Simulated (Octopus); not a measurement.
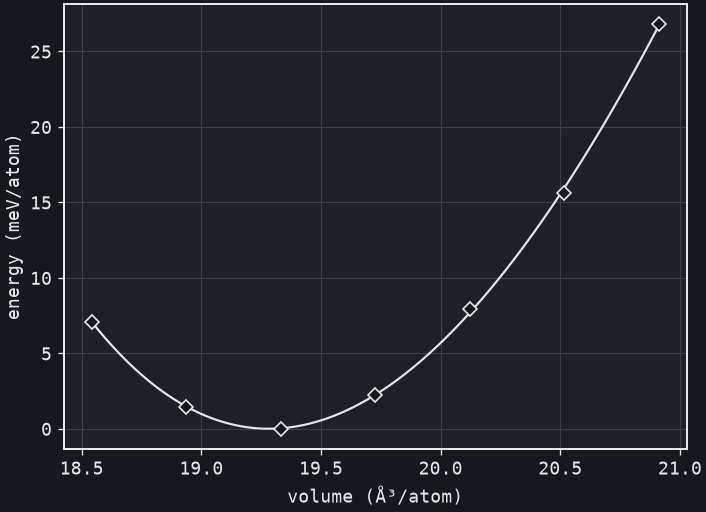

The picture above shows the energy against volume.

How it was computed, with Octopus 16.4: DFT on a real-space grid with pseudopotentials, no spin polarisation; energies at scaled volumes of the given cell, shape and fractions fixed, counted from the fit's minimum, third-order Birch-Murnaghan fit. Level: PBEsol.

Q: For which of these solids was it computed?
A. TlI, Pm-3m (No. 221)
B. ZnS, F-43m (No. 216)
C. ZrC, Fm-3m (No. 225)

A: B, ZnS: energy from 0.01 meV/atom to 26.79 meV/atom, V0 19.28 Å³/atom, B0 73.6 GPa. The others give: TlI, energy from 0.25 meV/atom to 23.57 meV/atom, V0 35.5 Å³/atom, B0 23.9 GPa; ZrC, energy from 0.03 meV/atom to 80.07 meV/atom, V0 12.74 Å³/atom, B0 226 GPa.

For TlI, limits of the calculation: spin-orbit coupling left out, heavy elements.

Time and hardware: 24 timed runs behind this (PBEsol equation of state; inputs of 2 atoms) took 3.7 to 46 min of wall time each (median 4.3 min), on one thread of Arm Neoverse V1 or Intel Xeon Platinum 8259CL (Skylake/Cascade Lake). The hosts were shared with other jobs.
